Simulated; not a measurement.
GeTe (space group R3m, No. 160). Coordinates: the input geometry of an electronic-structure calculation (not necessarily at equilibrium).

```
Ge Te
1.0
     4.18899    0.00000    0.00000
    -2.09449    3.62777    0.00000
     0.00000    0.00000   11.03708
Ge Te
3 3
Cartesian
  2.0945 1.2093 3.5932
  0.0000 2.4185 7.2722
  0.0000 0.0000 10.9512
  0.0000 2.4185 2.1571
  0.0000 0.0000 5.8362
  2.0945 1.2093 9.5152
```

Describe the stacking along c, with columns A (0, 0), B (1/3, 2/3), C (2/3, 1/3) of the hexagonal mesh.

Te(B) – Ge(C) – Te(A) – Ge(B) – Te(C) – Ge(A) (six layers in 11.04 Å).

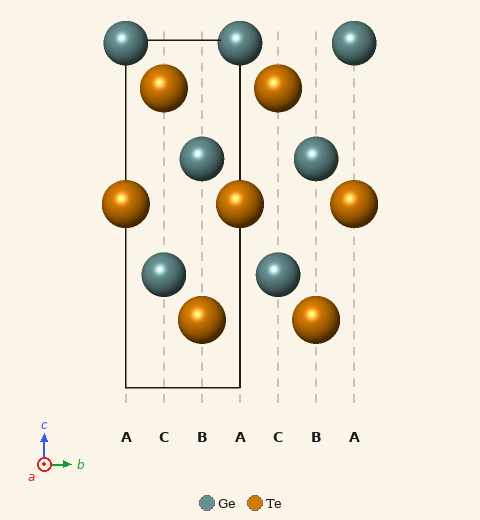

Projection along an edge of the hexagonal mesh, stacking direction c upwards. The dashed lines mark the three columns A (0, 0), B (1/3, 2/3) and C (2/3, 1/3). The sequence starts with the first layer at or above the cell's origin.

The calculation behind this (2 atoms in its input) took 43 s of wall time on one thread of Intel Xeon Platinum 8488C (Sapphire Rapids), with a peak memory of 0.49 GiB. The host was shared with other jobs. The program was a development build.
